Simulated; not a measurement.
System: Li2ZrN2.

```xyz
5
Lattice="3.3081 0.0000 0.0000 -1.6541 2.8649 0.0000 0.0000 0.0000 5.5575" Properties=species:S:1:pos:R:3 pbc="T T T"
Li    1.6541    0.9550    2.1059
Li    0.0000    1.9100    3.4517
Zr    0.0000    0.0000    0.0000
N     1.6541    0.9550    4.3368
N     0.0000    1.9100    1.2207
```

Space group P-3m1; a structure taken from a database or generated by program, which may or may not match a known phase; changed on purpose from its base cell (volume × 1.03, shape and atoms relaxed); computed pressure about −3 GPa in this cell.

All numbers below come from DFT PBE, scalar-relativistic, plane waves, PAW.

Question: What will maps of the valence pseudo-density and electron localisation function show?

Answer: Li–N (2.11 Å): ρ is about 0.33 e/Å³ halfway; the ELF peaks at about 0.85 in the valence shell of N, 0.7 Å from its nucleus, and falls to about 0 next to Li (a largely ionic contact).
Zr–N (2.27 Å): the density is about 0.51 e/Å³ at the midpoint; the ELF peaks at about 0.80 in the valence shell of N, 0.7 Å from its nucleus, and drops to about 0.20 between the two atoms; no shared electron pair shows on this line.
Li–N (2.23 Å): the density is about 0.26 e/Å³ at the midpoint; the ELF peaks at about 0.85 in the valence shell of N, 0.9 Å from its nucleus, and falls to about 0 next to Li (an ionic contact with no shared pair).

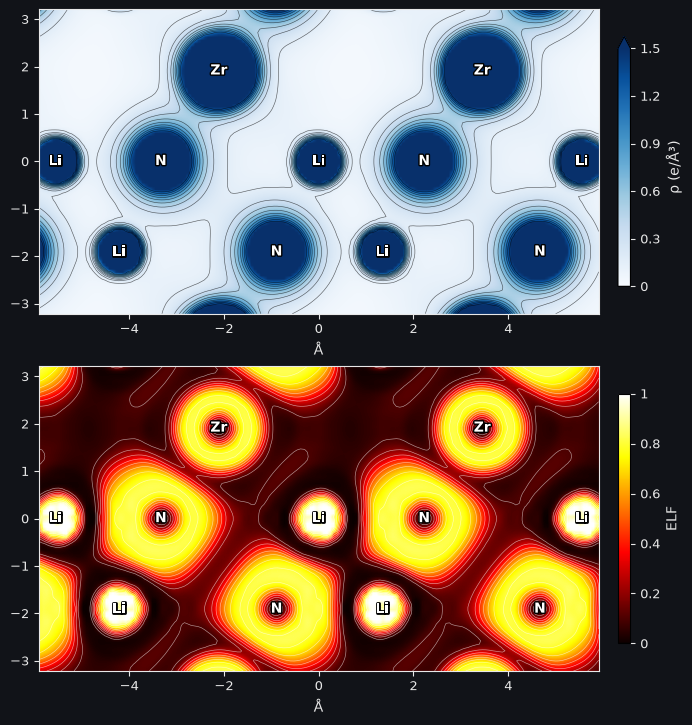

Computed valence pseudo-density and electron localisation function on the (110) plane of the conventional cell, in this order. 

In a PAW calculation such maps are meaningful between the atoms, not at the nuclei.

Run time: the PBE fixed-volume relaxation behind this (5 atoms in its input) took 76 s of wall time on one thread of Intel Xeon at 2.5 GHz (Skylake/Cascade Lake), with a peak memory of 0.44 GiB. Launch command: `dft run input.yaml --threads 1 --pin off --max-ram 2560MiB --backend cpu --events-out ev --progress --plain --runs-dir out`. The host was shared, and the program was a development build.
